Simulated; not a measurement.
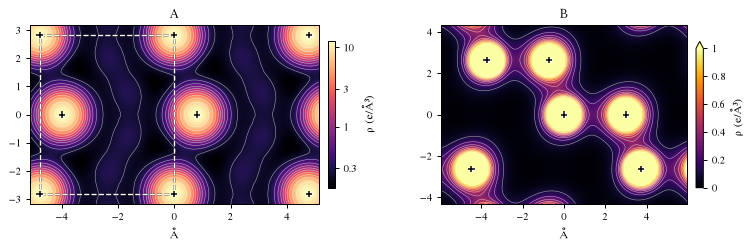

The valence charge density (pseudo) of 2 systems, each on a plane through atoms (crosses mark nuclei in the plane).

Computed with DFT PBEsol, scalar-relativistic, plane waves, PAW.

System 1: Pt, the (101) plane of the conventional cell. Space group Cmcm; a structure from a database of computed crystals, not necessarily the ambient phase; changed on purpose from its base cell (strain +0.0750 x Voigt [1, 0, 0, 0, 0, 0], atoms carried along); computed pressure about −23 GPa in this cell.

```
CELL_PARAMETERS angstrom
2.96772 0.00000 0.00000
0.00000 4.78161 0.00000
0.00000 0.00000 4.79213
ATOMIC_POSITIONS crystal
Pt 0.50000 0.16667 0.75000
Pt 0.00000 0.66667 0.75000
Pt 0.00000 0.33333 0.25000
Pt 0.50000 0.83333 0.25000
```

System 2: InSb, the (110) plane of the conventional cell. Space group R3m; changed on purpose from its base cell (all In atoms moved -0.200 Å, as atom 1 towards its neighbour atom 2 (Sb) at 2.805 A); not relaxed (largest force 1.0 eV/Å).

```
In Sb
1.0
     3.23910    0.00000   -3.23910
     0.00000   -3.23910    3.23910
    -6.47820   -6.47820   -6.47820
In Sb
3 3
Direct
  0.00000 0.00000 0.98218
  0.33333 0.66667 0.64884
  0.66667 0.33333 0.31551
  0.33333 0.66667 0.91667
  0.66667 0.33333 0.58333
  0.00000 0.00000 0.25000
```

> Match each panel to its system.

Panel A is system 1, Pt: the plane holds Pt. Pt–Pt (2.93 Å): the density is about 0.29 e/Å³ at the midpoint. Panel B is system 2, InSb: the plane holds In and Sb. In–Sb (2.74 Å): the density is about 0.39 e/Å³ at the midpoint.

Timing: of two timed runs behind this (PBEsol single point; inputs of 2 atoms), the shorter took 18 s of wall time and the longer 27 s, on one thread of Intel Xeon at 2.7 GHz. Launch command: `dft run input.yaml --threads 1 --pin off --max-ram 2560MiB --backend cpu --events-out ev --progress --plain --runs-dir out`. The hosts were shared, so the times are rough. The program was a development build.
